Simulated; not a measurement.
## Pb: geometry relaxation

The run: geometry relaxation of Pb (2 atoms in the cell). Method and program: DFT PBE+D3(BJ), scalar-relativistic, plane waves, PAW, no spin polarisation.

The structure derives from a Materials Project entry. It belongs to a series of runs on one base structure; here: volume × 0.88, shape and atoms relaxed. Figures and captions count atoms from 1; the log counts them from 0 in places.

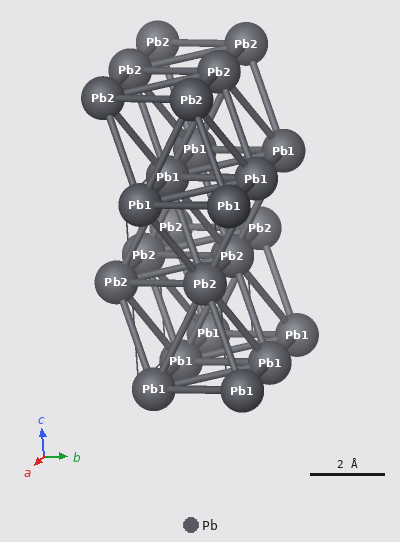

*The structure as given in the input (ball-and-stick view of the reduced cell, repeated 3 × 2 × 2, seen slightly off an axis; atoms are numbered from 1 in the order of the input).*

**Input**
```yaml
crystal:
  lattice:
    - [2.8626901584, -1.6822034472, -0.4734177342]
    - [2.8626901584, 1.6822034472, -0.4734177342]
    - [-2.9426319915, 0.0, 6.052087008]
  atoms:
    - { symbol: Pb, position: [0.0, 0.0, 0.25] }
    - { symbol: Pb, position: [1.0, 1.0, 0.75] }
basis:
  ecutwfc: 420
kpoints:
  mp_grid: { grid: [14, 14, 8] }
hamiltonian:
  xc: pbe
  dispersion: d3bj
scf:
  occupations: { method: gaussian, width: 0.1 }
output:
  forces: true
  stress: true
  eigenvalues: true
relax:
  adjacent_minimum: "off"
  f_tol: 0.01
  max_steps: 30
  cell: { stress_tol: 0.1, fix: [volume] }
```

Run as:
```bash
dft run input.yaml --threads 1 --pin off --max-ram 2560MiB --backend cpu --events-out ev --progress --plain --runs-dir out
```

**Output**
```
Engine: dft, aarch64-unknown-linux-gnu
Pseudopotentials: kind: paw
Pseudopotential: Pb, paw, valence charge 14, recommended cutoff 420 eV (normal), Pb.paw
Functional definition: PBE
  parameter kappa = 0.804
  parameter beta = 0.06672455060314922
  exchange = pbe_x(kappa = kappa, mu = beta*pi^2/3)
  correlation = pbe_c(beta = beta)
Crystal: 2 atoms, lattice volume = 53.602 Å³
Basis set: ecut = 420 eV, 1071 PW (Γ), exchange–correlation on 48×48×90 points (8 copies of the dense FFT grid, shifted against one another)
Bands: 18, of which v1, the nominal top of the filled ones, is band 14 counted from 1 (13 counted from 0)
Symmetry: 8 space group operations
Space group: C2/m (ITA 12), of the structure as read, at distance tolerance 3.8e-5 Å
k-points: 429 of 1568
Non-local potential: Pb, projectors of the file, l = 0: 2, l = 1: 2, l = 2: 2, l = 3: 2
PAW form: soft (Blöchl's): semilocal exchange-correlation on the pseudo side does not see the compensation charge
PAW one-centre angular grid: Pb, 590 points (default); XC on 64 Gauss nodes
Initial density: superposition of atomic densities (neutral atoms: chi_scale 0, normalization atom), corrected by the library's trained network
Initial wavefunctions: pseudopotential atomic-orbital guess
Functional: x = pbe(κ = 0.804, μ = 0.2195149727645171), c = pbe(β = 0.06672455060314922)
SCF iter   1: F=—  HF=-23813.474200 eV  |F-HF|=—  |Δ(HF+E_count)|=         —  Δρ=7.67e-4  dr2=2.91e-4  ethr=1.77e-3  ⟨swp⟩=5.9  Hψ=37213  notcnv=0
preconditioner: auto → Kerker (q_TF=auto, 2.448 Å⁻¹)  [metal: Δε(μ)=0.010 eV  Ē_g=17.336 eV  σ=0.100 eV  W_gap=0.05  n_scr=16 (ndim 8)  ℏωp=26.8 eV  f_vac=0.000  D(μ)=0.85/eV (n_scr^D=2)]
SCF iter   2: F=—  HF=-23813.472285 eV  |F-HF|=—  |Δ(HF+E_count)|=   1.91e-3  Δρ=7.67e-4  dr2=1.83e-4  ethr=1.04e-6  ⟨swp⟩=2.2  Hψ=17162  notcnv=0
SCF iter   3: F=—  HF=-23813.472282 eV  |F-HF|=—  |Δ(HF+E_count)|=   3.91e-6  Δρ=3.08e-4  dr2=4.19e-5  ethr=6.54e-7  ⟨swp⟩=1.0  Hψ=7601  notcnv=0
SCF iter   4: F=—  HF=-23813.472279 eV  |F-HF|=—  |Δ(HF+E_count)|=   2.61e-6  Δρ=1.10e-4  dr2=6.00e-6  ethr=1.50e-7  ⟨swp⟩=2.0  Hψ=13516  notcnv=0
SCF iter   5: F=—  HF=-23813.472278 eV  |F-HF|=—  |Δ(HF+E_count)|=   6.80e-7  Δρ=3.38e-5  dr2=4.87e-7  ethr=2.14e-8  ⟨swp⟩=2.9  Hψ=13988  notcnv=0
SCF iter   6: F=-23813.472278 eV  HF=-23813.472278 eV  |F-HF|=8.22e-9  |Δ(HF+E_count)|=   1.80e-7  Δρ=5.77e-6  dr2=1.13e-8  ethr=3.57e-10  ⟨swp⟩=6.6  Hψ=36217  notcnv=0
SCF 1 converged in 6 iterations: F = -23813.472278 eV  dr2 = 1.13e-8
  greatest PAW one-centre occupation: 0.978 electrons in one spin orbital (limit 2), on the Pb atom at site 1 (counted from 0), in its partial waves of l = 2
relax step   1: F+E_penalty+E_count = -23813.47227809 eV  Δ(F+E_penalty+E_count) = +0.000e0 eV  max|allowed force component| = 0.000e0 eV/Å  Δτ_max = 0.0000 Å  P = +7.980 GPa  Ω = 53.602 Å³  fix = [volume]  reactions: volume +7.980 GPa  (6 SCF iters, dr2 threshold 1.00e-7 eV, accepted)
Basis set: ecut = 420 eV, 1075 PW (Γ), exchange–correlation on 48×48×90 points (8 copies of the dense FFT grid, shifted against one another)
Initial density: handed on by an earlier stage of this run
Initial wavefunctions: those handed on with the density
iter 1 solved again at ethr=2.68e-8 eV; its pass at ethr=3.10e-3 eV (dr2=7.51e-6 eV) is discarded
SCF iter   1: F=—  HF=-23813.472363 eV  |F-HF|=—  |Δ(HF+E_count)|=         —  Δρ=3.62e-5  dr2=8.42e-7  ethr=2.68e-8  ⟨swp⟩=3.6  Hψ=49998  notcnv=0
preconditioner: auto → Kerker (q_TF=auto, 2.448 Å⁻¹)  [metal: Δε(μ)=0.005 eV  Ē_g=17.332 eV  σ=0.100 eV  W_gap=0.03  n_scr=16 (ndim 8)  ℏωp=26.8 eV  f_vac=0.000  D(μ)=0.86/eV (n_scr^D=2)]
SCF iter   2: F=—  HF=-23813.472363 eV  |F-HF|=—  |Δ(HF+E_count)|=   1.32e-7  Δρ=2.45e-5  dr2=4.04e-7  ethr=3.01e-9  ⟨swp⟩=1.0  Hψ=7728  notcnv=0
SCF iter   3: F=-23813.472363 eV  HF=-23813.472363 eV  |F-HF|=1.05e-9  |Δ(HF+E_count)|=   5.43e-8  Δρ=2.32e-6  dr2=2.21e-9  ethr=1.15e-10  ⟨swp⟩=4.1  Hψ=36452  notcnv=0
SCF 2 converged in 3 iterations: F = -23813.472363 eV  dr2 = 2.21e-9
relax step   2: F+E_penalty+E_count = -23813.47236273 eV  Δ(F+E_penalty+E_count) = -8.464e-5 eV  max|allowed force component| = 0.000e0 eV/Å  Δτ_max = 0.0000 Å  P = +7.979 GPa  Ω = 53.602 Å³  energy of the carried Pulay correction = +3.110e-9 eV  fix = [volume]  reactions: volume +7.979 GPa  (3 SCF iters, dr2 threshold 3.23e-8 eV, accepted)
iter 1 solved again at ethr=2.72e-8 eV; its pass at ethr=3.10e-3 eV (dr2=7.61e-6 eV) is discarded
SCF iter   1: F=—  HF=-23813.472512 eV  |F-HF|=—  |Δ(HF+E_count)|=         —  Δρ=8.71e-5  dr2=3.51e-6  ethr=2.72e-8  ⟨swp⟩=3.4  Hψ=52296  notcnv=0
preconditioner: auto → Kerker (q_TF=auto, 2.448 Å⁻¹)  [metal: Δε(μ)=0.009 eV  Ē_g=17.331 eV  σ=0.100 eV  W_gap=0.05  n_scr=16 (ndim 8)  ℏωp=26.8 eV  f_vac=0.000  D(μ)=0.85/eV (n_scr^D=2)]
SCF iter   2: F=—  HF=-23813.472511 eV  |F-HF|=—  |Δ(HF+E_count)|=   2.17e-7  Δρ=5.90e-5  dr2=1.66e-6  ethr=1.25e-8  ⟨swp⟩=1.0  Hψ=7723  notcnv=0
SCF iter   3: F=—  HF=-23813.472513 eV  |F-HF|=—  |Δ(HF+E_count)|=   1.73e-6  Δρ=4.69e-6  dr2=6.67e-9  ethr=5.94e-9  ⟨swp⟩=1.9  Hψ=8846  notcnv=0
SCF iter   4: F=—  HF=-23813.472513 eV  |F-HF|=—  |Δ(HF+E_count)|=   6.94e-9  Δρ=1.20e-6  dr2=4.78e-10  ethr=2.38e-11  ⟨swp⟩=2.0  Hψ=13744  notcnv=0
SCF iter   5: F=-23813.472513 eV  HF=-23813.472513 eV  |F-HF|=1.09e-11  |Δ(HF+E_count)|=  2.66e-10  Δρ=2.59e-7  dr2=2.70e-11  ethr=1.00e-12  ⟨swp⟩=5.7  Hψ=33571  notcnv=0
SCF 3 converged in 5 iterations: F = -23813.472513 eV  dr2 = 2.70e-11
relax step   3: F+E_penalty+E_count = -23813.47251316 eV  Δ(F+E_penalty+E_count) = -1.504e-4 eV  max|allowed force component| = 2.019e-28 eV/Å  Δτ_max = 0.0000 Å  P = +7.968 GPa  Ω = 53.602 Å³  energy of the carried Pulay correction = +2.485e-8 eV  fix = [volume]  reactions: volume +7.968 GPa  (5 SCF iters, accepted)
Basis set: ecut = 420 eV, 1059 PW (Γ), exchange–correlation on 48×48×90 points (8 copies of the dense FFT grid, shifted against one another)
iter 1 solved again at ethr=2.31e-7 eV; its pass at ethr=3.10e-3 eV (dr2=6.47e-5 eV) is discarded
SCF iter   1: F=—  HF=-23813.472550 eV  |F-HF|=—  |Δ(HF+E_count)|=         —  Δρ=8.24e-5  dr2=3.34e-6  ethr=2.31e-7  ⟨swp⟩=3.6  Hψ=50910  notcnv=0
preconditioner: auto → Kerker (q_TF=auto, 2.448 Å⁻¹)  [metal: Δε(μ)=0.004 eV  Ē_g=17.332 eV  σ=0.100 eV  W_gap=0.02  n_scr=16 (ndim 8)  ℏωp=26.8 eV  f_vac=0.000  D(μ)=0.80/eV (n_scr^D=2)]
SCF iter   2: F=—  HF=-23813.472550 eV  |F-HF|=—  |Δ(HF+E_count)|=   2.50e-7  Δρ=5.58e-5  dr2=1.60e-6  ethr=1.19e-8  ⟨swp⟩=1.0  Hψ=7724  notcnv=0
SCF iter   3: F=—  HF=-23813.472551 eV  |F-HF|=—  |Δ(HF+E_count)|=   9.95e-7  Δρ=4.44e-6  dr2=6.30e-9  ethr=5.71e-9  ⟨swp⟩=1.9  Hψ=9138  notcnv=0
SCF iter   4: F=—  HF=-23813.472551 eV  |F-HF|=—  |Δ(HF+E_count)|=   5.68e-9  Δρ=1.25e-6  dr2=5.69e-10  ethr=2.25e-11  ⟨swp⟩=2.1  Hψ=13748  notcnv=0
SCF iter   5: F=-23813.472551 eV  HF=-23813.472551 eV  |F-HF|=2.18e-11  |Δ(HF+E_count)|=  1.86e-10  Δρ=3.06e-7  dr2=4.33e-11  ethr=1.00e-12  ⟨swp⟩=5.7  Hψ=33821  notcnv=0
SCF 4 converged in 5 iterations: F = -23813.472551 eV  dr2 = 4.33e-11
relax step   4: F+E_penalty+E_count = -23813.47255103 eV  Δ(F+E_penalty+E_count) = -3.787e-5 eV  max|allowed force component| = 5.049e-29 eV/Å  Δτ_max = 0.0000 Å  P = +7.957 GPa  Ω = 53.602 Å³  energy of the carried Pulay correction = +5.633e-8 eV  fix = [volume]  reactions: volume +7.957 GPa  (5 SCF iters, accepted)
Initial wavefunctions: pseudopotential atomic-orbital guess (no wavefunctions were taken with the density)
iter 1 solved again at ethr=1.63e-7 eV; its pass at ethr=3.10e-3 eV (dr2=4.56e-5 eV) is discarded
SCF iter   1: F=—  HF=-23813.472550 eV  |F-HF|=—  |Δ(HF+E_count)|=         —  Δρ=1.84e-5  dr2=1.68e-8  ethr=1.63e-7  ⟨swp⟩=3.5  Hψ=60727  notcnv=0
eigensolver tolerance schedule: the retry pair's looser diagonalisation over-reported the residual by 2709.08 of it (diagonalisation noise at 0.17 of the residual, at the tolerance the schedule requests for it); recorded, not acted on — ethr = c·dr2/N_el stays at c = 1.0e-1
SCF iter   2: F=—  HF=-23813.472552 eV  |F-HF|=—  |Δ(HF+E_count)|=   1.13e-6  Δρ=9.68e-6  dr2=4.93e-9  ethr=6.01e-11  ⟨swp⟩=2.7  Hψ=13747  notcnv=0
SCF iter   3: F=-23813.472552 eV  HF=-23813.472552 eV  |F-HF|=1.31e-10  |Δ(HF+E_count)|=   1.39e-7  Δρ=2.30e-7  dr2=3.71e-12  ethr=1.00e-12  ⟨swp⟩=5.2  Hψ=41228  notcnv=0
SCF 5 converged in 3 iterations: F = -23813.472552 eV  dr2 = 3.71e-12
relax step   5: F+E_penalty+E_count = -23813.47255165 eV  Δ(F+E_penalty+E_count) = -6.173e-7 eV  max|allowed force component| = 0.000e0 eV/Å  Δτ_max = 0.0000 Å  P = +7.956 GPa  Ω = 53.602 Å³  fix = [volume]  reactions: volume +7.956 GPa  stress off target by 4.23e-2 GPa on what of the cell is left free  SCF on the basis re-selected at this cell (its energy is not comparable with the rows above)  (3 SCF iters)
```

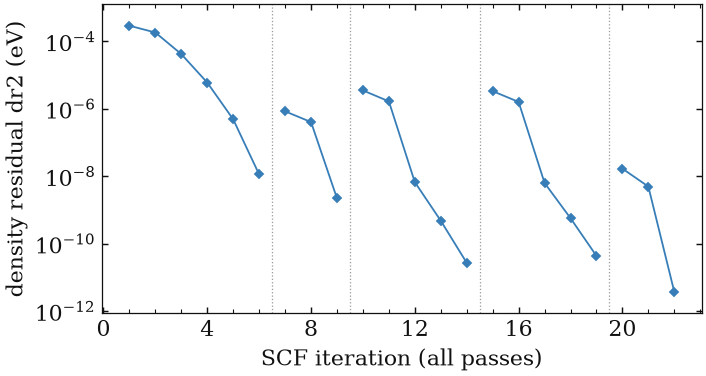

*Convergence of the self-consistent field: density residual dr2 against the SCF iteration. The dotted lines part the SCF passes of the relaxation: geometry steps, rejected trials and re-solves on a re-selected basis.*

The 5 passes take 3 to 6 iterations each, 22 in all.

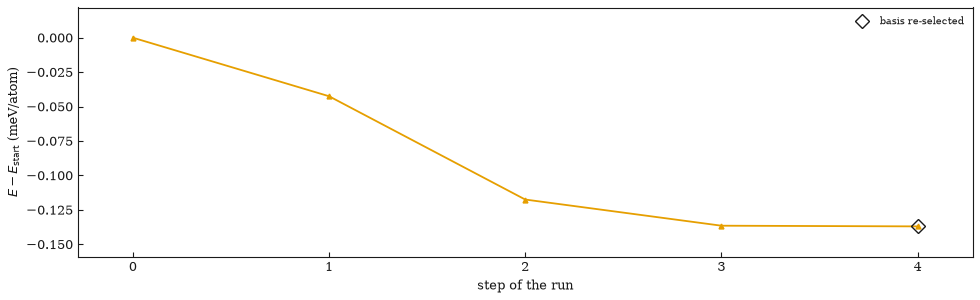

*Progress of the relaxation, step by step (the first geometry is step 0 here and step 1 in the log).*

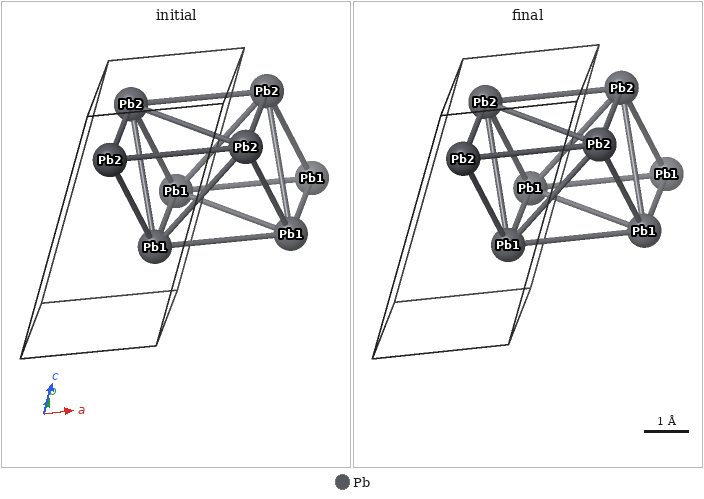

*Before (left) and after (right) the relaxation, at one scale (ball-and-stick view of the reduced cell, repeated 2 × 2 × 1, seen at an oblique angle).*

Over 3 geometry steps the energy falls by 0.1 meV per atom. All forces vanish by symmetry, so only the cell relaxes. Pressure: 7.98 GPa at the start and 7.96 GPa at the end. No atom moves by more than 0.005 Å relative to the cell. The drawn cell changes at constant volume: a = b 3.354 → 3.367 Å (+0.4 %), c 5.814 → 5.838 Å (+0.4 %), α 73.5° → 72.7°, β 73.5° → 72.7°, γ 60.2° → 59.5°. Among the contacts that change: Pb1–Pb1 3.364 → 3.344 Å, Pb1–Pb2 3.365 → 3.348 Å. The space group stays I4/mmm (No. 139). A last SCF at the same geometry on a re-selected plane-wave basis shifts the energy by next to nothing (0.0 meV per atom). (Atoms are counted from 1 in the order of the input.)

```
basis re-selected at this cell: Δ(F+E_penalty+E_count) = -6.173e-7 eV, ΔP = -0.000 GPa vs the last step (what re-selecting the basis moved, of the pressure what is left beyond the Pulay correction that the steps carried, after the strain that the cell walked since its last selection, with what the two solves' SCF thresholds leave and, on support functions, any second-order correction that the steps lacked; it is no measure of the basis error at this ecutwfc). This SCF's stress stands 4.23e-2 GPa from its target on what of the cell is left free (relax.cell.stress_tol is 1.00e-1 GPa) and its largest allowed force component is 0.00e0 eV/Å (relax.f_tol is 1.00e-2 eV/Å): within both
SCF converged after 3 iterations
Free energy (F): -23813.472552 eV
Harris-Foulkes:  -23813.472552 eV  (|F-HF|=1.31e-10)
Internal energy: -23813.468560 eV  (E = F + TS)
E sigma→0 (E₀):  -23813.470556 eV
Entropy (-TS):   -0.003991 eV (-1.996 meV/atom)
Fermi energy:    13.017023 eV
--- Per-component energies (eV) ---
  E_band       = -22.426064
  E_kinetic    = 582.546602
  E_local      = -1864.288984  (includes V_loc(G=0)·N_el)
  E_nonlocal   = 699.325340
  E_hartree    = 749.002929
  E_xc         = -443.671687
  E_vxc        = -267.872478  (∫ρ·V_xc dr)
  E_paw        = -20811.526426  (= ΣΔE_a)
  E_vpaw       = -670.142506  (= ΣTr[D̂ρ^β])
  E_aug_tail   = 0.000093  (compensation charges beyond the density's cutoff)
  E_ewald      = -2723.926103
  E_disp       = -0.930325  (pairwise vdW)
  E_smearing   = -0.003991  (= −TS)
  E_closure    = -0.000000  (closes the sum)
  Σ components = -23813.472552   (vs F -23813.472552, Δ=0.00e0)
--- Forces (eV/Å), atoms counted from 1 ---
  atom   1  Pb     0.00000000     0.00000000     0.00000000
  atom   2  Pb     0.00000000     0.00000000     0.00000000
  max |Σ_I F_I| component: 0.00e0 eV/Å
--- Stress (GPa, compression-positive) ---
        7.916262       0.000000       0.010426
        0.000000       7.988281       0.000000
        0.010426       0.000000       7.964584
  P = ⅓ Tr σ = 7.9564 GPa (79.564 kbar)
--- Band table (eV; the first three rows and the last of 429) ---
  k-point 0: bands = ["-4.3537", "-4.2976", "-4.2786", "-4.2781", "-4.2751", "-4.2595", "-4.0895", "-4.0718", "-3.8936", "-3.8880", "0.2623", "4.6860", "8.0597", "19.0826", "19.3222", "21.3092", "21.3507", "21.3705"]
  k-point 1: bands = ["-4.3496", "-4.2928", "-4.2753", "-4.2749", "-4.2669", "-4.2557", "-4.0901", "-4.0730", "-3.9053", "-3.9004", "0.3476", "4.2098", "8.7128", "19.1548", "19.3880", "20.2758", "21.2178", "21.2494"]
  k-point 2: bands = ["-4.3384", "-4.2902", "-4.2647", "-4.2609", "-4.2466", "-4.2454", "-4.0882", "-4.0734", "-3.9377", "-3.9351", "0.6049", "3.3055", "10.1460", "18.2090", "19.3636", "19.5780", "20.9179", "20.9814"]
  k-point 428: bands = ["-4.3960", "-4.3960", "-4.2435", "-4.2435", "-4.0761", "-4.0761", "-4.0215", "-4.0215", "-3.8810", "-3.8810", "4.9183", "4.9183", "10.2157", "10.2157", "13.9857", "13.9857", "16.8043", "16.8043"]
--- Relaxed structure (4 steps of the walk, 4 accepted, 1 SCFs on fresh bases) ---
  F+E_penalty+E_count = -23813.47255165 eV   max|allowed force component| = 0.000e0 eV/Å   (the final SCF, on the basis selected at the relaxed cell)
  cell:  # Å, volume = 53.6023 Å³
    - [2.887122710049437, -1.6719553399716038, -0.456847666378932]
    - [2.887122710049437, 1.6719553399716038, -0.456847666378932]
    - [-2.938493117266817, 7.799932357019784e-18, 6.017151329982539]
  atoms:
    - { symbol: Pb, position: [0.0, 0.0, 0.24999999999999994] }
    - { symbol: Pb, position: [0.9999999999999999, 0.9999999999999999, 0.75] }
```

**Trajectory as extended XYZ (Å, eV, eV/Å), 5 frames, from step=1 to step=5**
```
2
Lattice="2.8627 -1.6822 -0.4734 2.8627 1.6822 -0.4734 -2.9426 0.0000 6.0521" Properties=species:S:1:pos:R:3:forces:R:3 step=1 energy=-23813.47228 pressure_GPa=7.98
Pb   -0.7357    0.0000    1.5130    0.0000   0.0000   0.0000
Pb    3.5184    0.0000    3.5922    0.0000   0.0000   0.0000
2
Lattice="2.8667 -1.6798 -0.4726 2.8667 1.6798 -0.4726 -2.9451 0.0000 6.0513" Properties=species:S:1:pos:R:3:forces:R:3 step=2 energy=-23813.47236 pressure_GPa=7.98
Pb   -0.7363    0.0000    1.5128    0.0000   0.0000   0.0000
Pb    3.5245    0.0000    3.5933    0.0000   0.0000   0.0000
2
Lattice="2.8771 -1.6747 -0.4647 2.8771 1.6747 -0.4647 -2.9416 0.0000 6.0374" Properties=species:S:1:pos:R:3:forces:R:3 step=3 energy=-23813.47251 pressure_GPa=7.97
Pb   -0.7354    0.0000    1.5094    0.0000   0.0000   0.0000
Pb    3.5481    0.0000    3.5986    0.0000   0.0000   0.0000
2
Lattice="2.8871 -1.6720 -0.4568 2.8871 1.6720 -0.4568 -2.9385 0.0000 6.0172" Properties=species:S:1:pos:R:3:forces:R:3 step=4 energy=-23813.47255 pressure_GPa=7.96
Pb   -0.7346    0.0000    1.5043    0.0000   0.0000   0.0000
Pb    3.5704    0.0000    3.5992    0.0000   0.0000   0.0000
2
Lattice="2.8871 -1.6720 -0.4568 2.8871 1.6720 -0.4568 -2.9385 0.0000 6.0172" Properties=species:S:1:pos:R:3:forces:R:3 step=5 energy=-23813.47255 pressure_GPa=7.96
Pb   -0.7346    0.0000    1.5043    0.0000   0.0000   0.0000
Pb    3.5704    0.0000    3.5992    0.0000   0.0000   0.0000
```

**Key numbers**

| quantity | value |
| --- | --- |
| outcome | converged |
| space group (tolerance 0.01 Å) | I4/mmm (139) |
| electrons treated | 28 |
| free energy | −23813.4726 eV |
| Fermi energy | 13.017 eV |
| gap on the k-point mesh | none (metallic) |
| pressure | 7.96 GPa |
| final volume | 53.60 Å³ |
| largest force (length of the vector) at the end | under 0.001 eV/Å |
| final cell | a = 3.367 Å, b = 3.367 Å, c = 6.696 Å, α = 119.88°, β = 119.88°, γ = 59.54° |
| hardware | 1 thread of Arm Neoverse V1, 24 GiB of memory available, shared host |
| wall time | 97 s |
| peak memory | 0.61 GiB |

**Notes**

Spin–orbit coupling is left out, which matters for Pb. The cell is under a pressure of 8.0 GPa at this level, so it is not at its volume of zero pressure.
